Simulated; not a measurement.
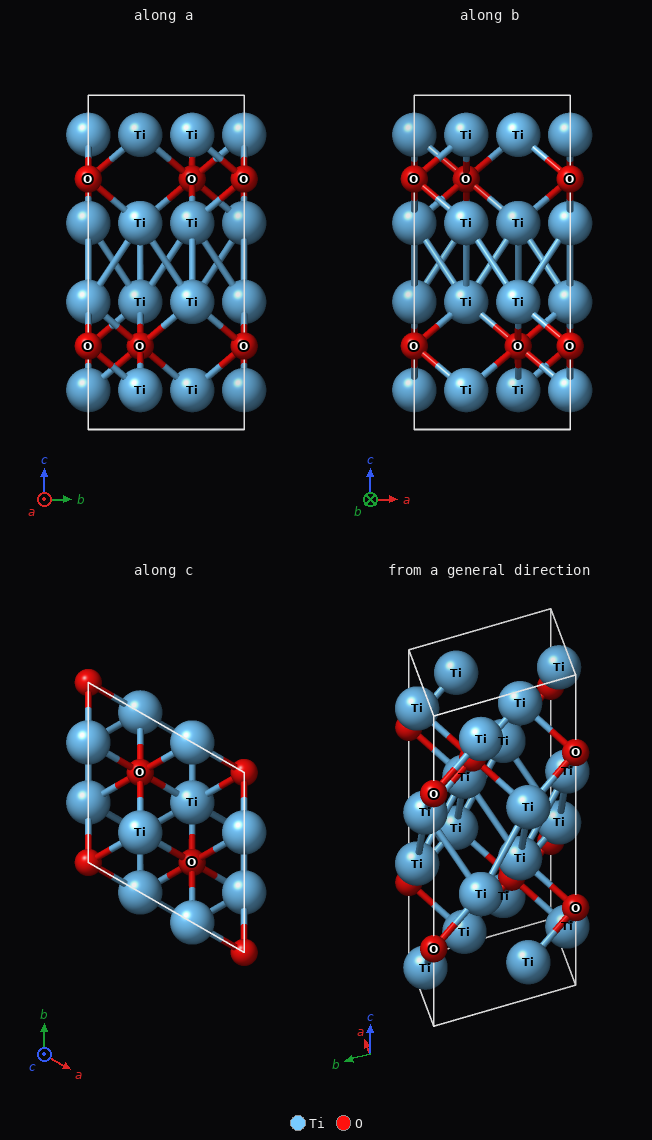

Drawn in the ball-and-stick manner and seen along the a axis, along the b axis, along the c axis and from a general direction. Thin lines show the conventional unit cell, with boundary atoms drawn in all their periodic places.

Question: Work out the formula from the picture.

Answer: Ti₃O. The cell holds 12 Ti, 4 O, counting shared atoms by their share.

Question: Which of the Bravais lattices applies?

Answer: Primitive hexagonal lattice; the crystal system is trigonal.

Question: Give the space group.

Answer: P-31c (No. 163), with Ti on 12i, O on 2d and O on 2a.

The cell started as a structure as deposited in the Crystallography Open Database. Earlier steps of the study may have refined or changed the cell and positions. The program was used for an electronic-structure calculation on it.

The r2SCAN single point behind this (16 atoms in its input) took 1.8 min of wall time on 4 threads of Arm Neoverse N1, with a peak memory of 1.8 GiB. The host was shared with other jobs. The program was a development build.
